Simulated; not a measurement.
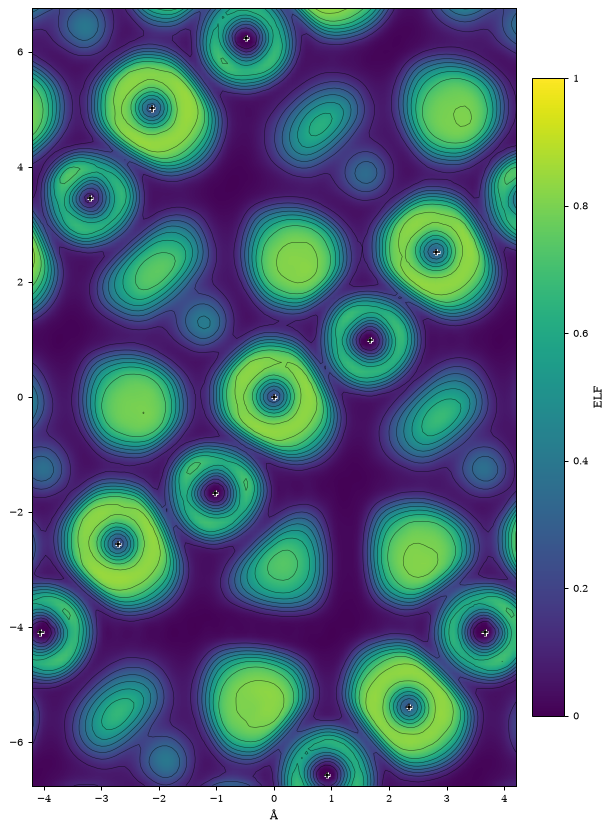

The electron localisation function on a plane through atoms (crosses mark nuclei in the plane).

Theory: DFT PBE, scalar-relativistic, plane waves, PAW.

Candidates:
A. Zr$_{7}$GeO$_{16}$ (cell with a defect), a = 6.82 Å, b = 7.38 Å, c = 7.38 Å, α = 90.58°, β = 116.25°, γ = 116.25°. 
B. Ti$_{9}$O$_{20}$ (cell charge −1, with a compensating background) (cell with a defect), a = 7.72 Å, b = 7.72 Å, c = 7.72 Å, α = 102.18°, β = 113.24°, γ = 113.24°. Spin-polarised.
C. Sn$_{8}$O$_{17}$ (cell charge −2, with a compensating background) (cell with a defect), a = 6.83 Å, b = 6.83 Å, c = 8.08 Å, α = 115.00°, β = 115.00°, γ = 90.00°. 

Which system is this?

Answer. Candidate B: Ti$_{9}$O$_{20}$ on the (101) plane of the calculation cell, which holds Ti and O. Ti–O (1.85 Å): the ELF peaks at about 0.85 in the valence shell of O, 0.6 Å from its nucleus, and is about 0.25 at the midpoint; no shared electron pair shows on this line. Ti–O (1.91 Å): the ELF peaks at about 0.85 in the valence shell of O, 0.6 Å from its nucleus, and is about 0.25 at the midpoint; no localised pair shows between them.

Time and hardware: 3 timed runs behind this (PBE relaxation; inputs of 24 to 29 atoms) needed 22 to 71 s of wall time each, on 8 threads of Arm Neoverse V2 or Intel Xeon 6975P-C (Granite Rapids). The hosts were shared, so the times are rough. The program was a development build.
